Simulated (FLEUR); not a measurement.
**A series of single points on Ta**

System: Ta (P6₃/mmc, 2 atoms in the cell).
Method: Kohn-Sham DFT of a periodic cell, PBEsol, all-electron, no spin polarisation (FLEUR MaX-R8.1 (later development tree)).

The 7 runs differ only in the geometry, by an even scaling of the cell at fixed fractional positions. The structure derives from a Materials Project entry.

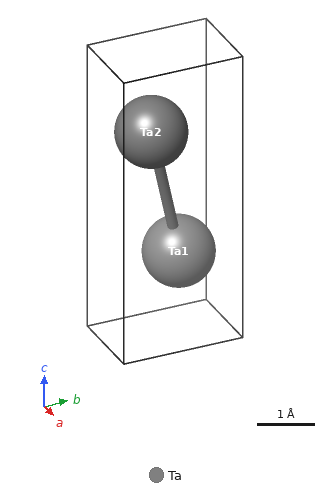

Figure 1. The structure of run 4 (ball-and-stick view of the cell of the calculation, seen slightly off an axis; atoms are numbered from 1 in the order of the input). An atom can appear more than once, as a periodic image.

### Input of run 4
```
<?xml version="1.0" encoding="UTF-8" standalone="no"?>
<fleurInput fleurInputVersion="0.39">
   <comment>
      Ta                                                                                                  
   </comment>
   <calculationSetup>
      <cutoffs Kmax="4.1" Gmax="12.7" GmaxXC="12.7" numbands="0"/>
      <scfLoop itmax="60" minDistance="0.00001" maxIterBroyd="15" imix="Anderson" alpha="0.05" precondParam="0.0" spinf="2.0" sdNocoIR="T"/>
      <coreElectrons ctail="T" frcor="F" kcrel="0" coretail_lmax="0"/>
      <xcFunctional name="PBEs" relativisticCorrections="F"/>
      <magnetism jspins="1"/>
      <soc l_soc="F" theta="0.0" phi="0.0" spav="F"/>
      <expertModes spex="0" secvar="F"/>
      <geometryOptimization l_f="T" forcealpha="1.0" forcemix="BFGS" epsdisp="0.0005" epsforce="0.0002"/>
      <ldaU l_linMix="F" mixParam="0.05" spinf="1.0"/>
   </calculationSetup>
   <cell>
      <bzIntegration valenceElectrons="54.0" mode="hist" fermiSmearingEnergy="0.00183747">
         <kPointListSelection listName="default-1"/>
         <!-- k-points included here -->
         <xi:include xmlns:xi="http://www.w3.org/2001/XInclude" href="kpts.xml"> </xi:include>
      </bzIntegration>
      <!-- symmetry operations included here -->
      <xi:include xmlns:xi="http://www.w3.org/2001/XInclude" href="sym.xml"> </xi:include>
      <bulkLattice scale="1.0">
         <bravaisMatrix>
            <row-1>    5.4809088766524683     0.0000000000000000     0.0000000000000000</row-1>
            <row-2>   -2.7404544383262341     4.7466063230114566     0.0000000000000000</row-2>
            <row-3>    0.0000000000000000     0.0000000000000000     9.7628429446417382</row-3>
         </bravaisMatrix>
      </bulkLattice>
   </cell>
   <atomSpecies>
      <species name="Tantalum (Ta)" element="Ta" atomicNumber="73">
         <mtSphere radius="2.46" gridPoints="839" logIncrement="0.016"/>
         <atomicCutoffs lmax="10" lnonsphr="10"/>
         <electronConfig flipSpins="F">
            <coreConfig>(1s1/2) (2s1/2) (2p1/2) (2p3/2) (3s1/2) (3p1/2) (3p3/2) (4s1/2) (3d3/2) (3d5/2) (4p1/2) (4p3/2) (4d3/2) (4d5/2)</coreConfig>
            <valenceConfig>(5s1/2) (5p1/2) (5p3/2) (6s1/2) (4f5/2) (4f7/2) (5d3/2) (5d5/2)</valenceConfig>
            <stateOccupation state="(5d3/2)" spinUp="0.600000" spinDown="0.600000"/>
            <stateOccupation state="(5d5/2)" spinUp="0.900000" spinDown="0.900000"/>
         </electronConfig>
         <energyParameters s="6" p="6" d="5" f="4"/>
         <lo type="SCLO" l="0" n="5" eDeriv="0"/>
         <lo type="SCLO" l="1" n="5" eDeriv="0"/>
         <lo type="SCLO" l="2" n="5" eDeriv="2"/>
         <lo type="SCLO" l="3" n="4" eDeriv="2"/>
      </species>
   </atomSpecies>
   <atomGroups>
      <atomGroup species="Tantalum (Ta)">
         <relPos label="                   1">1.000/3.000 -1.000/3.000 1.000/4.000</relPos>
         <relPos label="                   2">-1.000/3.000 1.000/3.000 -1.000/4.000</relPos>
         <force calculate="T" relaxXYZ="TTT"/>
      </atomGroup>
   </atomGroups>
   <output dos="F" band="F" slice="F">
      <checks vchk="F" cdinf="F"/>
      <bandDOS minEnergy="-.5*Htr" maxEnergy="0.5*Htr" sigma="0.015" storeEVData="T"/>
      <vacuumDOS vacdos="F" integ="F" star="F" nstars="0" locx1="0.0" locy1="0.0" locx2="0.0" locy2="0.0" nstm="0" tworkf="0.0"/>
      <unfoldingBand unfoldBand="F" supercellX="1" supercellY="1" supercellZ="1"/>
      <plotting iplot="0" polar="F">
         <plot TwoD="T" vec1="  1.0  0.0  0.0" vec2="  0.0  1.0  0.0" vec3="  0.0  0.0  1.0" zero="  0.0  0.0  0.0" file="plot"/>
      </plotting>
      <chargeDensitySlicing numkpt="0" minEigenval="0.0" maxEigenval="0.0" nnne="0" pallst="F"/>
      <specialOutput eonly="F"/>
      <moessbauerParams electricFieldGradient="T" isomerShift="T" coreHyperfine="T" valenceHyperfine="T"/>
      <magneticCircularDichroism mcd="F" energyLo="-10.0" energyUp="0.0"/>
   </output>
  <!-- We include the file relax.xml here to enable relaxations (see documentation) -->
  <xi:include xmlns:xi="http://www.w3.org/2001/XInclude" href="relax.xml"> <xi:fallback/> </xi:include>
</fleurInput>
```

Command:
```bash
inpgen -f crystal.txt -profile fastHighL; fleur_MPI
```

Lattice vectors (Å) and fractional positions of run 4:
```
   2.900372    0.000000    0.000000
  -1.450186    2.511796    0.000000
   0.000000    0.000000    5.166274
Ta  0.333333  0.666667  0.250000
Ta  0.666667  0.333333  0.750000
```

Run 3 has the same physical settings and fractional positions; its lattice vectors (Å) are:
```
   2.880906    0.000000    0.000000
  -1.440453    2.494938    0.000000
   0.000000    0.000000    5.131600
```

### Results, with one run withheld

| run | volume per atom (Å³) | free energy per atom, from the lowest run given (meV) |
| --- | --- | --- |
| 1 | 17.689 | 5.78 |
| 2 | 18.066 | 0.00 |
| 3 | 18.442 | ? |
| 4 | 18.819 | 17.08 |
| 5 | 19.195 | 38.27 |
| 6 | 19.571 | 66.77 |
| 7 | 19.948 | 101.92 |

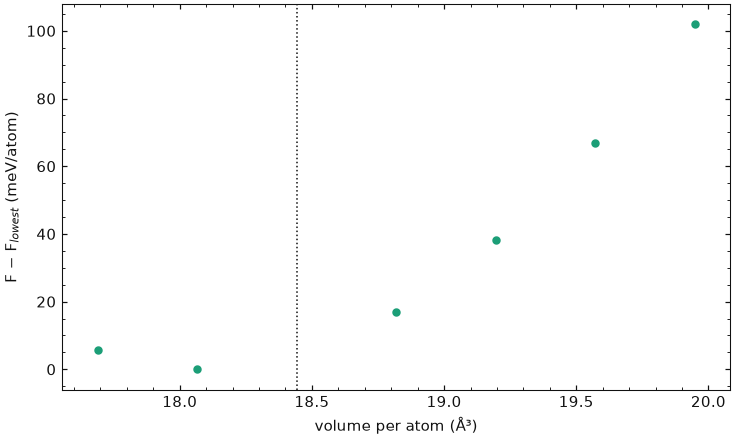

Figure 2. Free energy per atom of the runs given; the dotted line marks run 3.

What should run 3 give?

A cubic polynomial in V^(−2/3) (the Birch–Murnaghan form), fitted to the 6 runs given, misses them by at most 0.04 meV per atom. With x = V^(−2/3) − 0.14117 Å⁻², it reads F = 18.727 − 9570.2 x + 1.2219e+06 x² − 7.5737e+05 x³ (meV per atom). At run 3 it gives 4.05 meV per atom, and the run itself gives 4.04. The fit has its minimum at 18.092 Å³ per atom, where V d²F/dV² gives 201 GPa. Cell shape and fractional positions are held, so this is the stiffness under even scaling; the relaxed bulk modulus wasn't computed.

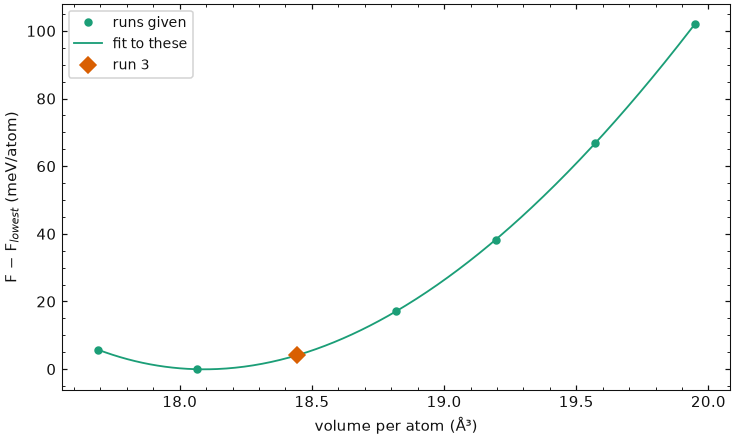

Figure 3. The fit and the withheld run.

### Output (run 3)
```
Welcome to FLEUR        (www.flapw.de)
      MaX-Release 8.1          (www.max-centre.eu)

 ========== k-point set info ==========
 Selected k-point list: default-1
 k-point list type: mesh
 11 x 11 x 5
 Number of k points: 48

 ------------Calculation Setup---------------------------
 Number of MPI-tasks      :            1
 Number of PE/node        :            1
 Number of OMP-threads    :            1
 Most efficient MPI parallelization for:
           1           2           3           4           6           8          12          16          24          48
 Additional eigenvalue parallelization possible
 Number of basis functions:          369
 Approximate size of matrices (H+S) per k-point:         0.002 GB
 --------------------------------------------------------

 Iteration:     1   Distance:      13.43832847 me/bohr^3

 Iteration:     2   Distance:      12.30167130 me/bohr^3

 Iteration:     3   Distance:       5.99266588 me/bohr^3

 Iteration:     4   Distance:       1.30892283 me/bohr^3

 Iteration:     5   Distance:       1.28156378 me/bohr^3

 Iteration:     6   Distance:       0.25712267 me/bohr^3

 Iteration:     7   Distance:       0.13511759 me/bohr^3

 Iteration:     8   Distance:       0.04231032 me/bohr^3

 Iteration:     9   Distance:       0.00212092 me/bohr^3

 Iteration:    10   Distance:       0.00435112 me/bohr^3

 Iteration:    11   Distance:       0.00057662 me/bohr^3

 Iteration:    12   Distance:       0.00013461 me/bohr^3

 Iteration:    13   Distance:       0.00005198 me/bohr^3

 Iteration:    14   Distance:       0.00001035 me/bohr^3

 Iteration:    15   Distance:       0.00000430 me/bohr^3

 ********************************************************************
 Run finished successfully
 Stop message:
   all done
 ********************************************************************
```

Notes: Spin–orbit coupling is left out, which matters for Ta.

Wall-clock times with 2 atoms in the input: PBEsol equation of state (6 runs), 31 to 37 s each; PBEsol single point, 60 s. They ran on one thread of Arm Neoverse V2. This isn't a like-for-like benchmark. The hosts were shared with other jobs.
